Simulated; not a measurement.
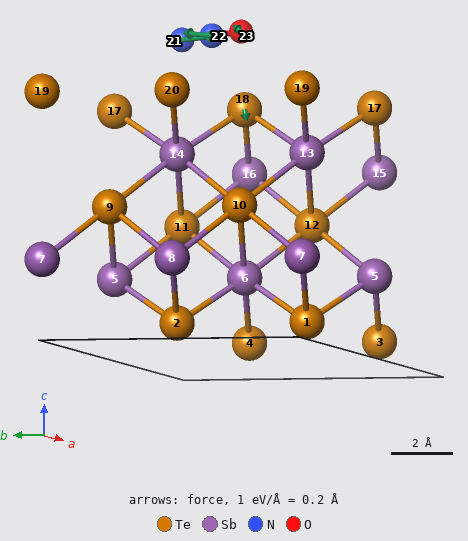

Starting geometry of a slab of composition Sb₈Te₁₂N₂O (cut from the R-3m phase) with the computed forces as green arrows. The picture is a ball-and-stick view of the cell of the calculation, outlined in the plane, without the vacuum (origin shifted), seen from a free direction.

Case: 1 N2O a cell, flat, over a hollow Te-Te-Te site. The slab is the (0 0 1) face of Sb2Te3 with N2O on it. 8 atoms are held fixed.

Computed with DFT PBE+D3(BJ), scalar-relativistic, plane waves, PAW. Set-up: plane-wave cutoff 420 eV; k-point mesh 2 × 2 × 1; occupations gaussian; smearing width 0.05 eV; no spin polarisation; dipole correction; atoms relaxed in a fixed cell; force threshold 0.04 eV/Å; at most 100 steps.

Question: What follows when this structure is relaxed?

Answer: It isn't relaxed: the largest force vector, on N21, is 7.31 eV/Å. The final displacements have little in common with the starting forces (cosine between the two patterns 0.21). The atom that moves furthest is O23 (1.94 Å at 71° to the normal (+c side)). Largest moves by element: O 1.94 Å, N 1.20 Å, Sb 0.02 Å, Te 0.01 Å. The cell stays as it was. Near-neighbour distances that change, for instance: Te18–O23 2.595 → 3.795 Å, Te18–N22 2.872 → 3.870 Å, N21–N22 1.230 → 1.137 Å, N22–O23 1.208 → 1.189 Å. After 26 accepted moves (31 points after the start) the energy has fallen by 1.086 eV per cell of the calculation. Largest force component left free by the constraints: 7.3 eV/Å at the start, 0.03 eV/Å at the end. The line search rejected the trial steps at points 18, 29 of the run, counted from 0. 3 steps only repeated the SCF at the same geometry. The forces were under the threshold at step 7 (counted from 0), but the run went on from there.

Cost: the PBE+D3(BJ) relaxation behind this (23 atoms in its input) took 32 min (wall time) on 4 threads of Intel Xeon at 2.5 GHz (Skylake/Cascade Lake), with a peak memory of 5.5 GiB. The command was `dft run input.yaml --threads 4 --pin off --max-ram 12288MiB --backend cpu --events-out ev --progress --plain --runs-dir out`. The host was shared, so the time is rough. The program was a development build.
